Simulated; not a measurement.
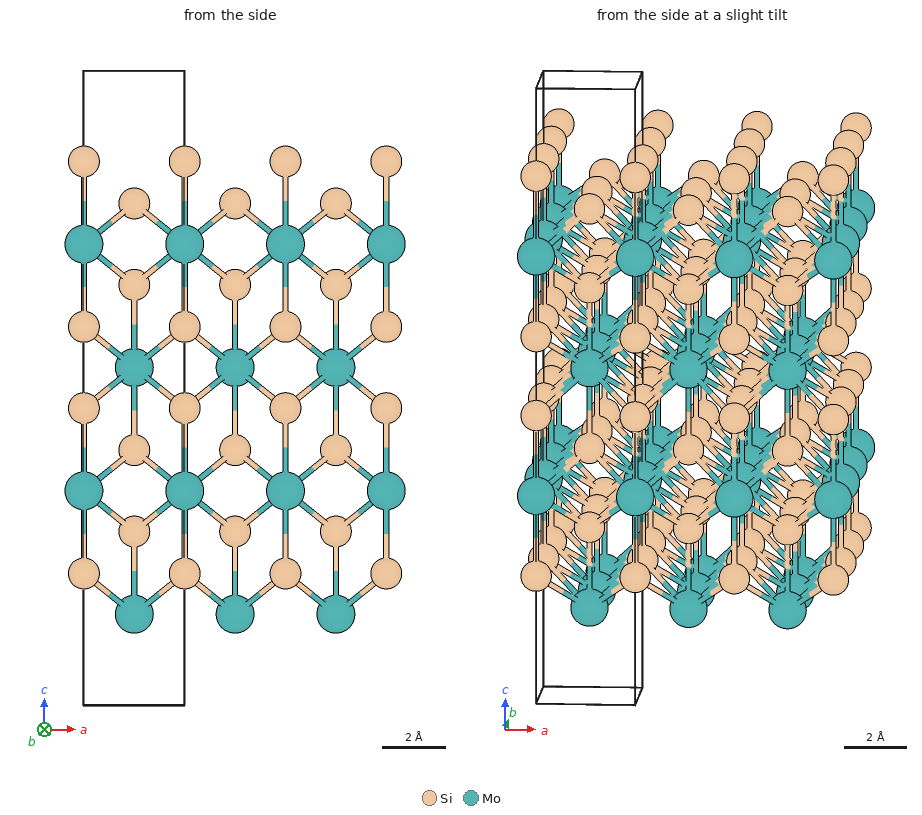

A ball-and-stick picture of a periodic slab, seen from the side and from the side at a slight tilt. The surface normal points up in side views; the box is the simulation cell. 3×3 cells are drawn in the plane, with atoms at the edges repeated.

The cell holds 8 Si, 4 Mo.

Are the two faces alike, and what ends them?

The top face ends in Si, the bottom face in Mo. The faces differ, so the slab can carry a dipole.

Give the thickness from the bottom atom to the top atom.

About 14 Å from the lowest to the highest atom, with about 6 Å of vacuum to the next image.

Count the planes and say what each contains, starting at the top.

Twelve planes: Si / Si / Mo / Si / Si / Mo / Si / Si / Mo / Si / Si / Mo.

Origin of the cell: a structure as deposited in the Crystallography Open Database. The crystal was then opened or pressed together across a cut. It was the input of a calculation with the program.

At this level of theory the run's own cell isn't at rest (forces up to 1.7 eV/Å), so its distances can differ from those at equilibrium, the more so the softer the solid.

Timing: the PBE single point behind this (12 atoms in its input) needed 30 s of wall time on 2 threads of virtual AMD Turin (Zen 5), with a peak memory of 0.9 GiB. Command: `dft run input.yaml --threads 2 --pin off --max-ram 5120MiB --backend cpu --events-out ev --progress --plain --runs-dir out`. The host was shared, so the time is rough. The program was a development build.
